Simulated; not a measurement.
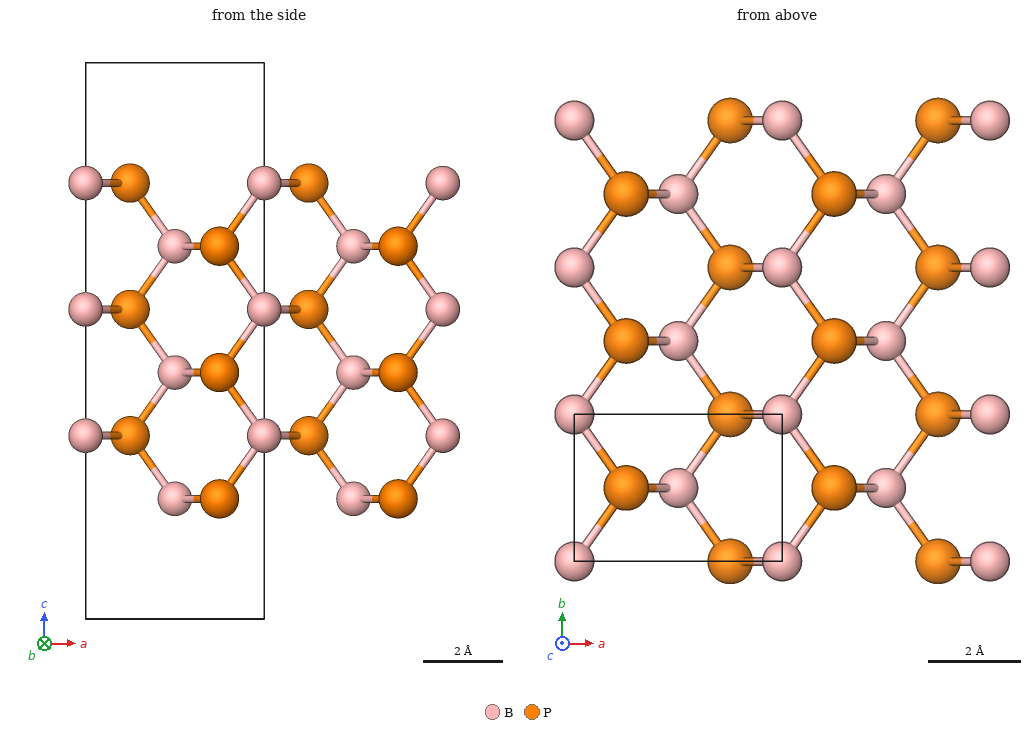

A ball-and-stick picture of a periodic slab, seen from the side and from above. The surface normal points up in side views; the box is the simulation cell. 2×3 cells are drawn in the plane, with atoms at the edges repeated.

The cell holds 6 B, 6 P.

Q: With which atoms do the two faces end?

A: The top face ends in B and P, the bottom face in B and P. The two faces are alike.

Q: How far does the slab extend along the normal?

A: About 8 Å from the lowest to the highest atom, with about 6 Å of vacuum to the next image.

Q: State the number of planes and their content from above.

A: Six planes: BP / BP / BP / BP / BP / BP.

The structure comes from a structure as deposited in the Crystallography Open Database. The crystal was then opened or pressed together across a cut. It was run through an electronic-structure code as a DFT input.

At this level of theory the run's own cell isn't at rest (forces up to 3.3 eV/Å), so its distances can differ from those at equilibrium, the more so the softer the solid.

Cost: the r2SCAN single point behind this (12 atoms in its input) took 27 s of wall time on 2 threads of virtual AMD Turin (Zen 5), with a peak memory of 0.89 GiB. The host was shared, and the program was a development build.
